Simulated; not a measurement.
A periodic structure is given below.

```xyz
4
Lattice="4.0188 0.0000 0.0000 0.0000 4.0188 0.0000 0.0000 0.0000 5.7453" Properties=species:S:1:pos:R:3 pbc="T T T"
In    2.0094    2.0094    2.8727
Ga    0.0000    0.0000    0.0000
As    0.0000    2.0094    4.4304
As    2.0094    0.0000    1.3149
```

Work out the structure from the coordinates.

The stoichiometry is InGaAs2. The symmetry is that of P-4m2 (No. 115), on a primitive tetragonal lattice. In the cell are 1 In, 1 Ga, 2 As, which makes 1 formula unit. The polyhedra are GaAs4 tetrahedra and InAs4 tetrahedra; they share corners. Each In atom has four As in a tetrahedral arrangement at 2.54 Å around it. About every Ga there are four As in a tetrahedral arrangement at 2.40 Å. Each As atom has two In and two Ga in a tetrahedral arrangement (2.54 Å to In, 2.40 Å to Ga) around it. The bonds build a three-dimensional framework.

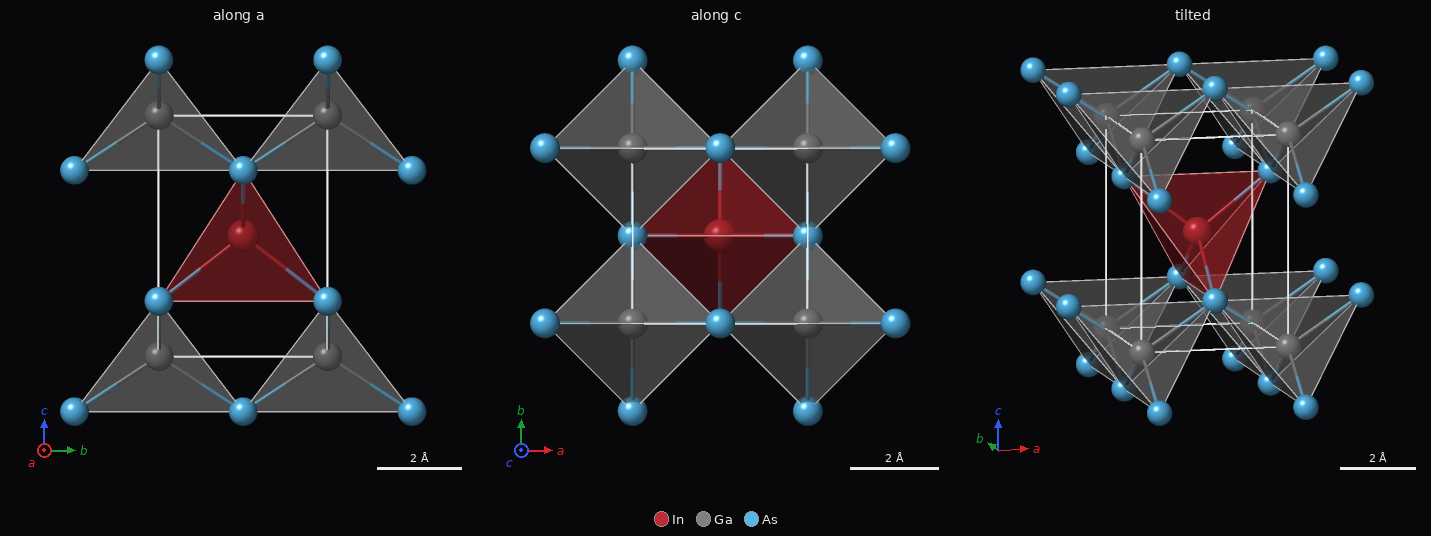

Drawn in the polyhedral manner and seen along the a axis, along the c axis and slightly off an axis. The lines enclose the conventional unit cell; boundary atoms appear with their images. A few atoms beyond the faces are included. Colours: indium red, gallium grey, arsenic blue.

The initial geometry was a structure listed in the Materials Project. It was relaxed with the program, DFT PBE, scalar-relativistic, plane waves, PAW under a constraint or pressure on the cell, so some stress remains.

At this level of theory the cell isn't at rest (compressed, at 10 GPa), so its distances can differ from those at equilibrium, the more so the softer the solid.

Time and hardware: the run behind this (4 atoms in its input) took 2.5 min (wall time) on one thread of Arm Neoverse V1, with a peak memory of 0.54 GiB. Launch command: `dft run input.yaml --threads 1 --pin off --max-ram 2560MiB --backend cpu --events-out ev --progress --plain --runs-dir out`. The host was shared, so the time is rough. The program was a development build.
